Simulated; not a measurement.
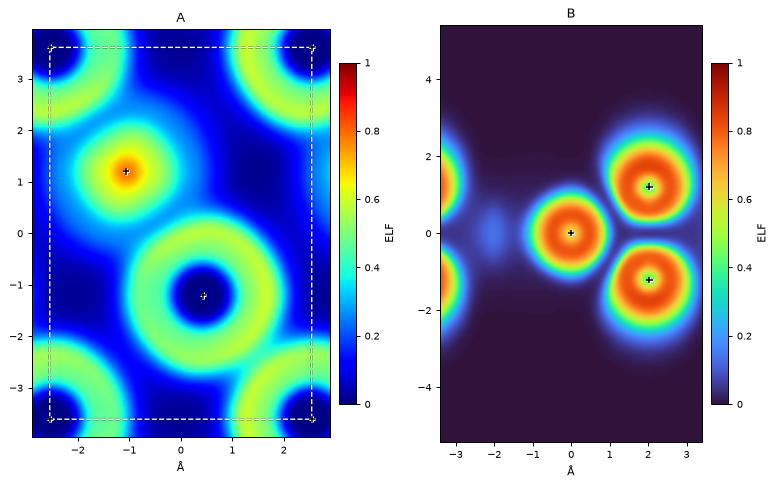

The electron localisation function of 2 systems, each on a plane through atoms (crosses mark nuclei in the plane).

Method: DFT PBE+D3(BJ), scalar-relativistic, plane waves, PAW.

System 1: YbF2 (slab), the (110) plane of the calculation cell, a cut from vacuum to vacuum. Changed on purpose from its base cell (biaxial strain +0.020, atoms relaxed); computed without spin polarisation; no Hubbard U on the f states and no spin–orbit coupling.

System 2: Te2Au, the (110) plane of the conventional cell. Space group P-3m1; computed without spin polarisation.

```yaml
crystal:
  lattice:
    - [3.60886, -2.08381, 0.00193]
    - [0.00000, 4.16762, 0.00000]
    - [-0.00083, 0.00000, 5.08529]
  atoms:
    - { symbol: Te, position: [0.33425, 0.66712, 0.70819] }
    - { symbol: Te, position: [0.66575, 0.33288, 0.29181] }
    - { symbol: Au, position: [0.00000, 0.00000, 0.00000] }
```

**Match each panel to its system.**

Panel A is system 2, Te2Au: the plane holds Te and Au. Te–Au (2.83 Å): the ELF is about 0.45 at the midpoint and 0.30 at its lowest between the atoms: no localised pair shows between them. Panel B is system 1, YbF2: the plane holds Yb and F. Yb–F (2.37 Å): the ELF is about 0.05 at the midpoint (no shared electron pair shows on this line).

Wall times with 3 atoms in the input: PBE+D3(BJ) relaxation, 39 s; PBE+D3(BJ) cell relaxation, 3.2 min. They ran on 2 threads of Arm Neoverse V2. Launch command of the longer: `dft run input.yaml --threads 2 --pin off --max-ram 5632MiB --backend cpu --events-out ev --progress --plain --runs-dir out`. Each time covers all that its run computed. The hosts were shared, so the times are rough. The program was a development build.
